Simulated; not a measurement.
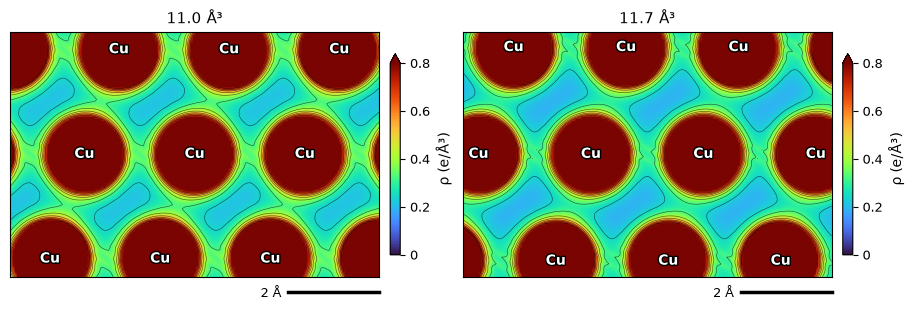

Cu. The valence electron density of cells scaled evenly to different volumes (given per atom above each panel), on the (011̄) plane of each (indices in the axes of the cell below), at one length scale and on one colour scale.

A structure from a database of computed crystals, not necessarily the ambient phase.

Computed with an electronic-structure code, Kohn-Sham DFT of a periodic cell, PBE, built-in PAW.

Core electrons are frozen (PAW), and the valence fields are smoothed inside the atomic spheres.

The largest cell:

```yaml
crystal:
  lattice:
    - [-1.45235, 1.45235, 1.38519]
    - [1.45235, -1.45235, 1.38519]
    - [1.45235, 1.45235, -1.38519]
  atoms:
    - { symbol: Cu, position: [0.00000, 0.00000, 0.00000] }
```

| volume (Å³/atom) | Cu–Cu contact in the plane (Å) | ρ at its midpoint (e/Å³) | pressure (GPa) | 
| --- | --- | --- | --- |
| 11.00 | 2.428 | 0.327 | 15.2 | 
| 11.46 | 2.461 | ? | ? | 
| 11.69 | 2.477 | 0.295 | 4.0 | 

What values belong in the row with question marks?

Answer. Over the known rows ln ρ falls by 2.10 per Å of Cu–Cu distance (the line through the two), which gives 0.305 e/Å³ at 2.461 Å; the calculation gives 0.305 e/Å³. For the pressure, a straight line in volume between the neighbouring rows gives 7.7 GPa; the calculation gives 7.3, lower because pressure rises ever faster on compression.

Timing: 3 timed runs behind this (PBE single point) took 3.1 to 3.3 s of wall time each, on one thread of Intel Xeon at 2.3 GHz. Launch command: `dft run input.yaml --threads 1 --pin off --max-ram 3584MiB --backend cpu --events-out ev --progress --plain --runs-dir out`. The hosts were shared with other jobs. The program was a development build.
